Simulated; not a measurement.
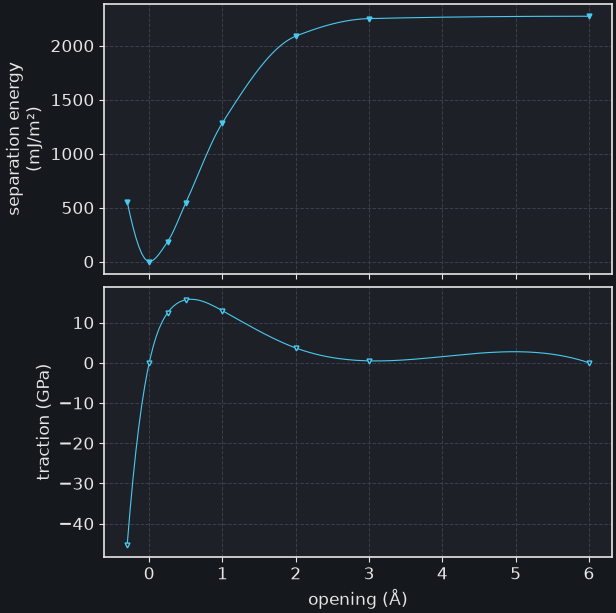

The picture above shows the separation energy and traction against opening for Ge, space group Fd-3m (No. 227).

Cell as given: a = 4.013 Å, b = 4.013 Å, c = 9.831 Å, α = 90.00°, β = 90.00°, γ = 60.00°; 6 atoms.

Computed with an electronic-structure code: rigid opening of a crystal across a plane by lengthening cell vector c along the normal, one cut a cell, unrelaxed, by plane-wave density functional theory with PAW datasets, free energies less that of the undisturbed cell; scalar-relativistic. Level: PBEsol, no spin polarisation.

```tsv
setting	value
wave cutoff	420 eV
k mesh	17×17×6
occupations	Gaussian
smearing width	0.15 eV
k shift	(0, 0, 0) (mesh steps)
start	relaxed
height of the cut	0 (fraction of cell vector c)
```

The numbers behind the figure:

| opening (Å) | separation energy (mJ/m²) | traction (GPa) |
| --- | --- | --- |
| −0.30 | 554.0 | −45.24 |
| 0.00 | 0.0 | −0.01 |
| 0.25 | 183.1 | 12.41 |
| 0.50 | 546.1 | 15.66 |
| 1.00 | 1286.1 | 12.94 |
| 2.00 | 2088.0 | 3.68 |
| 3.00 | 2250.5 | 0.47 |
| 6.00 | 2272.3 | 0.00 |

Time and hardware: 8 of the runs behind this (PBEsol single point; inputs of 6 atoms) took 36 to 71 s of wall time each (median 43 s), on 2 threads of Arm Neoverse V2. The hosts were shared with other jobs. The program was a development build.
